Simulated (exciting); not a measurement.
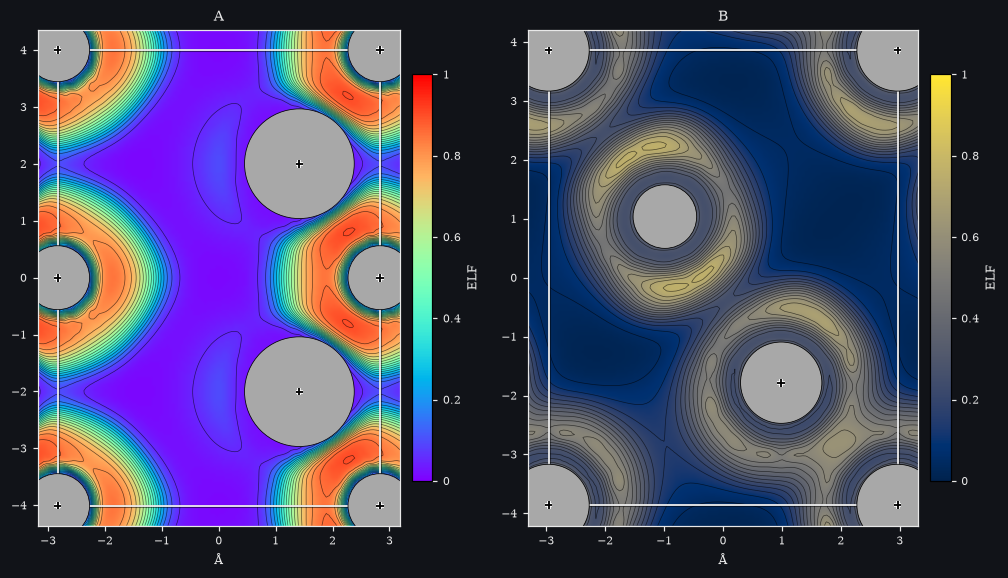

The ELF of 2 systems, each on a plane through atoms (crosses mark nuclei in the plane; grey discs cover the cores).

All numbers below come from exciting sodium, Kohn-Sham DFT of a periodic cell, PBE, all-electron LAPW+lo, shipped species files.

System 1: MgS, the (011) plane of the conventional cell. Space group F-43m; a cell that goes back to a database of computed crystals (as listed there, or changed since), not necessarily the ambient phase.

```
CELL_PARAMETERS angstrom
5.66624 0.00000 0.00000
0.00000 0.00000 -5.66624
0.00000 5.66624 0.00000
ATOMIC_POSITIONS crystal
S 0.25000 0.75000 0.25000
S 0.75000 0.75000 0.75000
S 0.75000 0.25000 0.25000
S 0.25000 0.25000 0.75000
Mg 0.50000 0.50000 0.00000
Mg 0.00000 0.50000 0.50000
Mg 0.00000 0.00000 0.00000
Mg 0.50000 0.00000 0.50000
```

System 2: Te, the (110) plane of the conventional cell. Space group P3₁21.

**Which map belongs to which system?**

Panel A is system 1, MgS: the plane holds S and Mg. Mg–S (2.45 Å): the ELF peaks at about 0.90 in the valence shell of S, 1.0 Å from its nucleus, and falls to about 0.05 next to Mg: an ionic contact with no shared pair. Panel B is system 2, Te: the plane holds Te. Te–Te (2.86 Å): the ELF peaks at about 0.60 between the atoms.

Time and hardware: of two timed runs behind this (PBE single point; inputs of 2 to 3 atoms), the shorter took 88 s of wall time and the longer 22 min, on one thread of Intel Xeon Platinum 8488C (Sapphire Rapids). Launch command: `OMP_NUM_THREADS=1 exciting_smp`. The hosts were shared with other jobs, which can slow a run.
